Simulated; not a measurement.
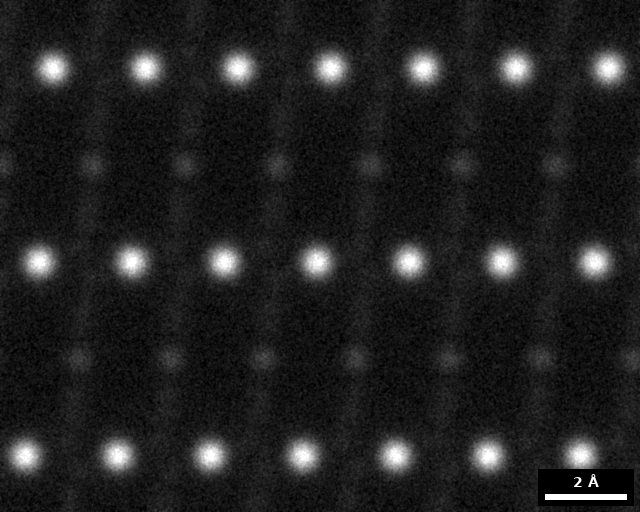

HAADF-like image of KOsF6 (R-3, No. 148). The image is simulated as a sum over atoms of Z^1.7, blurred by a 0.50 Å probe (no channelling). The probe carries 15 % of its weight in a tail 2.5 times as wide. The display is stretched by a gamma of 0.65; percentages refer to the linear signal. Shot noise was added. Structure: the end point of a relaxation with DFT, PAW plane waves, r2scan.

```yaml
crystal:
  lattice:
    - [7.41010, 0.00000, 0.00000]
    - [-3.70505, 6.41734, 0.00000]
    - [0.00000, 0.00000, 7.33806]
  atoms:
    - { symbol: Os, position: [0.00000, 0.00000, 0.00000] }
    - { symbol: F, position: [0.16635, 0.43729, 0.51418] }
    - { symbol: F, position: [0.56271, 0.72906, 0.51418] }
    - { symbol: F, position: [0.27094, 0.83365, 0.51418] }
    - { symbol: F, position: [0.83365, 0.56271, 0.48582] }
    - { symbol: F, position: [0.43729, 0.27094, 0.48582] }
    - { symbol: F, position: [0.72906, 0.16635, 0.48582] }
    - { symbol: K, position: [0.00000, 0.00000, 0.50000] }
    - { symbol: Os, position: [0.66667, 0.33333, 0.33333] }
    - { symbol: F, position: [0.83302, 0.77062, 0.84751] }
    - { symbol: F, position: [0.22938, 0.06239, 0.84751] }
    - { symbol: F, position: [0.93761, 0.16698, 0.84751] }
    - { symbol: F, position: [0.50032, 0.89604, 0.81916] }
    - { symbol: F, position: [0.10396, 0.60427, 0.81916] }
    - { symbol: F, position: [0.39573, 0.49968, 0.81916] }
    - { symbol: K, position: [0.66667, 0.33333, 0.83333] }
    - { symbol: Os, position: [0.33333, 0.66667, 0.66667] }
    - { symbol: F, position: [0.49968, 0.10396, 0.18084] }
    - { symbol: F, position: [0.89604, 0.39573, 0.18084] }
    - { symbol: F, position: [0.60427, 0.50032, 0.18084] }
    - { symbol: F, position: [0.16698, 0.22938, 0.15249] }
    - { symbol: F, position: [0.77062, 0.93761, 0.15249] }
    - { symbol: F, position: [0.06239, 0.83302, 0.15249] }
    - { symbol: K, position: [0.33333, 0.66667, 0.16667] }
```

**Along which zone axis is the crystal seen: [112], [101], [211] or [001]? (Directions equivalent by symmetry count as one.)**

[101]. The projected cells are 2.41 × 3.07 Å, 107° for [112]; 2.31 × 4.84 Å, 94° for [101]; 4.89 × 4.89 Å, 99° for [211]; 4.28 × 4.28 Å, 120° for [001], and the image repeats as the [101] one does.

Time and hardware: the run behind this (8 atoms in its input) took 1.7 min of wall time on 2 threads of Arm Neoverse V1, with a peak memory of 0.72 GiB. The command was `dft run input.yaml --threads 2 --pin off --max-ram 3584MiB --backend cpu --events-out ev --progress --plain --runs-dir out`. The host was shared, and the program was a development build.
